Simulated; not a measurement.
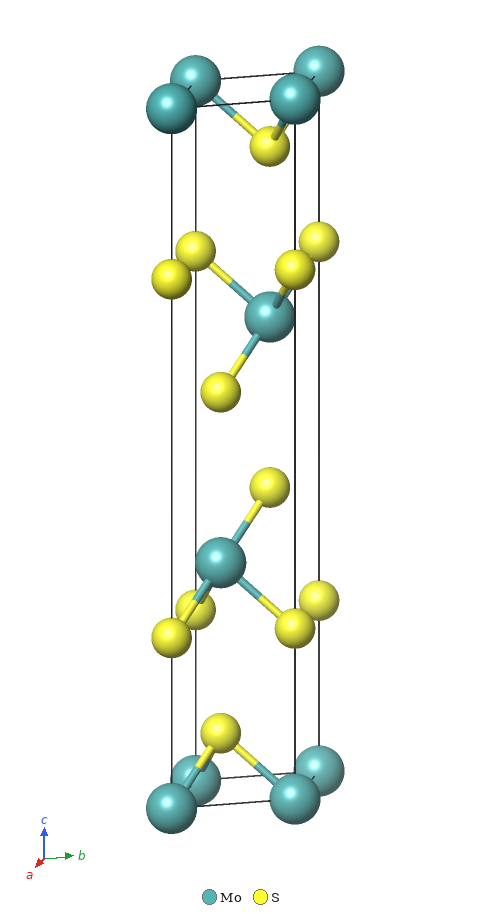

This ball-and-stick model is shown slightly off an axis. The frame is the conventional unit cell; atoms at its boundary are shown with their periodic copies.

MoS2, space group R-3m (No. 166), a = 3.18 Å, b = 3.18 Å, c = 17.40 Å, α = 90.00°, β = 90.00°, γ = 120.00°.

Electronic-structure method: DFT PBE+D3(BJ), scalar-relativistic, plane waves, PAW. Parameters: plane-wave cutoff 420 eV, k-points about 0.13 Å⁻¹ apart, Gaussian smearing of 0.15 eV, no spin polarisation.

Question: Does it come out as a metal, or with a gap?

Answer: No gap: in this calculation bands cross the Fermi level.

Question: Give the pressure and its sign.

Answer: The computed pressure is 0.9 GPa (compressed: it would expand). The stress isn't hydrostatic: its largest component is 3.9 GPa in size.

The structure comes from a structure as deposited in the Crystallography Open Database. The cell was then strained or its atoms displaced on purpose. The program was used for an electronic-structure calculation on it.

Timing: the PBE+D3(BJ) single point behind this (3 atoms in its input) took 7.3 s (wall time) on one thread of AMD EPYC 9R45 (Zen 5), with a peak memory of 0.71 GiB. Command: `dft run input.yaml --threads 1 --pin off --max-ram 2560MiB --backend cpu --events-out ev --progress --plain --runs-dir out`. The host was shared, and the program was a development build.
